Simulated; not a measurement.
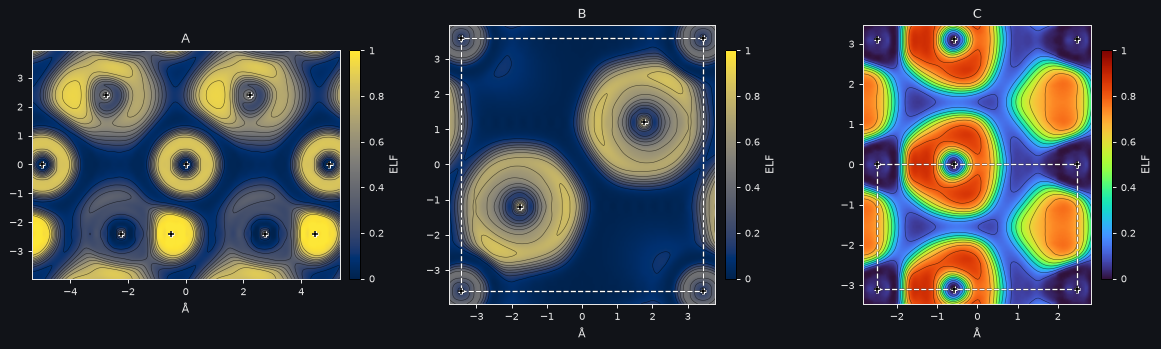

The electron localisation function of 3 systems, each on a plane through atoms (crosses mark nuclei in the plane).

Method: DFT, HSE06, plane waves, PAW.

System 1: MgI$_{2}$, the (110) plane of the conventional cell. Space group P-3m1; started from the measured structure prototype, which need not be the ambient phase.

```
CELL_PARAMETERS angstrom
4.15664 0.00000 0.00000
-2.07832 3.59976 0.00000
0.00000 0.00000 6.87562
ATOMIC_POSITIONS crystal
Mg 0.00000 0.00000 0.00000
I 0.33333 0.66667 0.24257
I 0.66667 0.33333 0.75743
```

System 2: AlN, the (11̄0) plane of the conventional cell. Space group P6₃mc; started from the measured structure prototype, which need not be the ambient phase.

```
CELL_PARAMETERS angstrom
3.10501 0.00000 0.00000
-1.55250 2.68902 0.00000
0.00000 0.00000 4.96848
ATOMIC_POSITIONS crystal
Al 0.33333 0.66667 0.99899
Al 0.66667 0.33333 0.49899
N 0.33333 0.66667 0.38101
N 0.66667 0.33333 0.88101
```

System 3: SrGaSiH, the (110) plane of the conventional cell. Space group P3m1; started from the measured structure prototype, which need not be the ambient phase.

```
Sr Ga Si H
1.0
     4.16632    0.00000    0.00000
    -2.08316    3.60814    0.00000
     0.00000    0.00000    4.97856
Sr Ga Si H
1 1 1 1
Direct
  0.00000 0.00000 0.99988
  0.66667 0.33333 0.55004
  0.33333 0.66667 0.44753
  0.66667 0.33333 0.89945
```

Match each panel to its system.

Answer. Panel A is system 3, SrGaSiH: the plane holds Sr, Ga, Si and H. Ga–H (1.74 Å): the ELF climbs to about 1 towards the hydrogen. Panel B is system 1, MgI$_{2}$: the plane holds Mg and I. Mg–I (2.92 Å): the ELF peaks at about 0.85 in the valence shell of I, 1.4 Å from its nucleus, and falls to about 0.05 next to Mg; a largely ionic contact. Panel C is system 2, AlN: the plane holds Al and N. Al–N (1.90 Å): the ELF peaks at about 0.90 between the atoms; a shared but strongly polarised pair.

Wall time of the runs: HSE06 relaxation (4 atoms), 21 s; HSE06 single point (2 runs, 3 to 4 atoms), 66 s to 2.6 min each. They ran on 2 threads of AMD EPYC 9R45 (Zen 5) or Intel Xeon 6975P-C (Granite Rapids), where recorded. Launch command: `dft run input.yaml --threads 2 --pin off --max-ram 2211MiB --backend cpu --events-out ev --progress --plain --runs-dir out`. Each time covers all that its run computed. Some hosts were shared with other jobs. The program was a development build.
